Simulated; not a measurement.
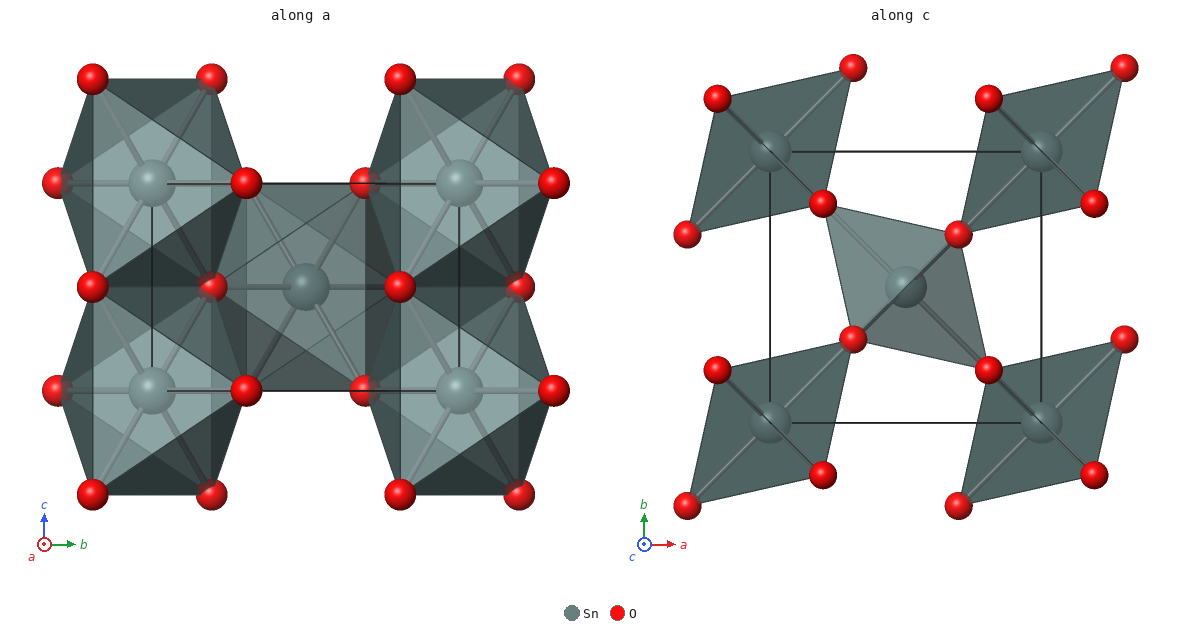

The image is a polyhedral drawing of a crystal, viewed along the a axis and along the c axis. One simulation cell is framed, with atoms on its boundary repeated. Some neighbours outside the box are added.

Here is the input:
```yaml
crystal:
  lattice:
    - [4.8629096204, 0.0, 0.0]
    - [0.0, 4.8659738742, 0.0]
    - [0.0, 0.0, 3.2857199819]
  atoms:
    - { symbol: Sn, position: [0.5, 0.5, 0.5] }
    - { symbol: Sn, position: [0.0, 0.0, 0.0] }
    - { symbol: O, position: [0.3055669685, 0.3065721192, 0.0] }
    - { symbol: O, position: [0.8055669685, 0.1934278808, 0.5] }
    - { symbol: O, position: [0.1944330315, 0.8065721192, 0.5] }
    - { symbol: O, position: [0.6944330315, 0.6934278808, 0.0] }
basis:
  ecutwfc: 420
kpoints:
  mp_grid: { grid: [6, 6, 8] }
hamiltonian:
  xc: lda
scf:
  occupations: { method: gaussian, width: 0.05 }
output:
  forces: true
  stress: true
  eigenvalues: true
```
Run as:
```sh
dft run input.yaml --threads 2 --pin off --max-ram 5120MiB --backend cpu --events-out ev --progress --plain --runs-dir out
```

Level of theory and settings: unnamed code, DFT LDA, scalar-relativistic, plane waves, PAW, plane-wave cutoff 420 eV, k-grid 6×6×8, Gaussian smearing of 0.05 eV, no spin polarisation.

> Is the electronic structure metallic or gapped?

A semiconductor at this level, with a gap of 0.18 eV on the k-mesh (the true edges may lie between mesh points, so the gap can be somewhat smaller).

> What pressure does the calculation give for this cell?

The computed pressure is -15.5 GPa (stretched: it would shrink). The stress isn't hydrostatic: its largest component is 18.3 GPa in size.

The structure was taken from a structure listed in the Materials Project. The cell was then strained or its atoms displaced on purpose. It was run through an electronic-structure code as a DFT input.

At this level of theory the run's own cell isn't at rest (stretched, at -15 GPa), so its distances can differ from those at equilibrium, the more so the softer the solid.

The LDA single point behind this (6 atoms in its input) took 2.3 s (wall time) on 2 threads of AMD EPYC 9R45 (Zen 5), with a peak memory of 0.52 GiB. The host was shared, and the program was a development build.
